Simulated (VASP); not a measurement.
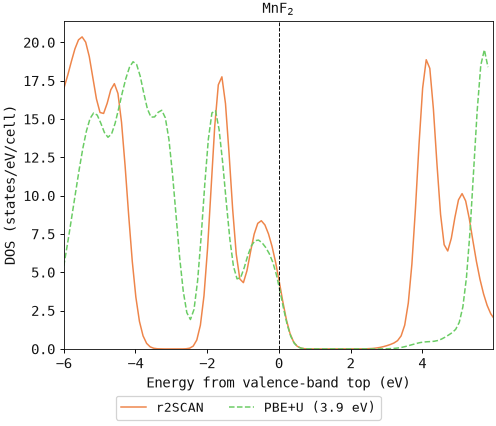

Total densities of states of MnF$_{2}$, space group P4_2/mnm, 12 atoms in the cell (a = 4.874 Å, c = 3.311 Å (tetragonal axes)), by two methods on the same cell. The DOS curves are built from the levels of the k mesh with Gaussians 0.55 eV wide, which also blur the band edges; ripples of that width can come from the mesh. Each is counted from its own valence-band top.

> What changes from one method to the other?

r2SCAN gives a gap of 2.78 eV and PBE+U (3.9 eV) gives a gap of 3.35 eV.

Settings. r2SCAN: VASP PAW PBE potentials, release 64 (Mn_pv, F), collinear spin, no spin-orbit coupling, 6×6×4 k mesh, 600 eV cutoff, Gaussian smearing of 0.03 eV (VASP). PBE+U (3.9 eV): Mn d U = 3.9 eV, VASP PAW PBE potentials, release 64 (Mn_pv, F), collinear spin, no spin-orbit coupling, 6×6×4 k mesh, 600 eV cutoff, Gaussian smearing of 0.03 eV (VASP 6.6.1).

Gaps are the smallest over all k points computed. The cell is at −1 GPa in r2SCAN and 4 GPa in PBE+U (3.9 eV). The magnetic state is the one that this start led to; another may lie lower. The cell holds more than one primitive cell, or nearly so, which folds the bands. r2SCAN: the run ends antiferromagnetic, with site moments up to 4.62 μB. r2SCAN: the PAW data sets were made with another functional. LDA, GGA and most meta-GGA functionals understate gaps. PBE+U (3.9 eV): the run ends antiferromagnetic, with site moments up to 4.67 μB.

Wall-clock times with 12 atoms in the input: PBE+U single point, 3.7 min on 4 MPI ranks of Intel Xeon 6975P-C (Granite Rapids); r2SCAN single point, 26 min on 4 MPI ranks of Intel Xeon Platinum 8175M (Skylake/Cascade Lake). Launch command: `mpirun -np 4 vasp_std > vasp.out`. The times give a sense of scale, and aren't a controlled comparison. The hosts were shared, so the times are rough.
